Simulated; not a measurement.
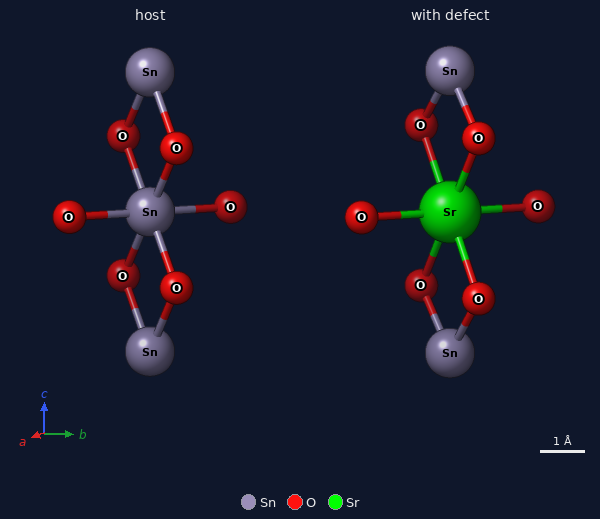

Left: perfect SnO2. Right: the same region with one point defect, after relaxing the atoms in a supercell of 48 sites. Style: ball-and-stick. Shown: the atoms within 3.3 Å of one point, slightly off an axis.

Method: DFT PBE, scalar-relativistic, plane waves, PAW. (plane-wave cutoff 420 eV; k-point mesh 2 × 2 × 2; occupations gaussian; smearing width 0.01 eV; mesh shifted by (0.5, 0.5, 0.5); collinear spin) The cell is small and the k-mesh coarse, so the numbers are rough. A uniform background neutralises the charged cell. The axes drawn are those of the host's conventional cell.

Q: What kind of defect was made?

A: A tin atom is replaced by strontium.

The charge state of the cell is −1.

Q: How does the lattice respond?

A: In the host the Sn atom has 6 O at 2.09 Å; the Sr atom ends with 6 O at 2.29 to 2.34 Å. Of the host's atoms, an oxygen atom moves furthest from its site, by 0.26 Å.

Wall time of the runs with 48 atoms in the input, where recorded: PBE single point, 14 s on 4 threads of Arm Neoverse V1; PBE relaxation, 3.3 min on 4 threads (processor not recorded). Each time covers all that its run computed. Some machines were shared, so the times are rough. The program was a development build.
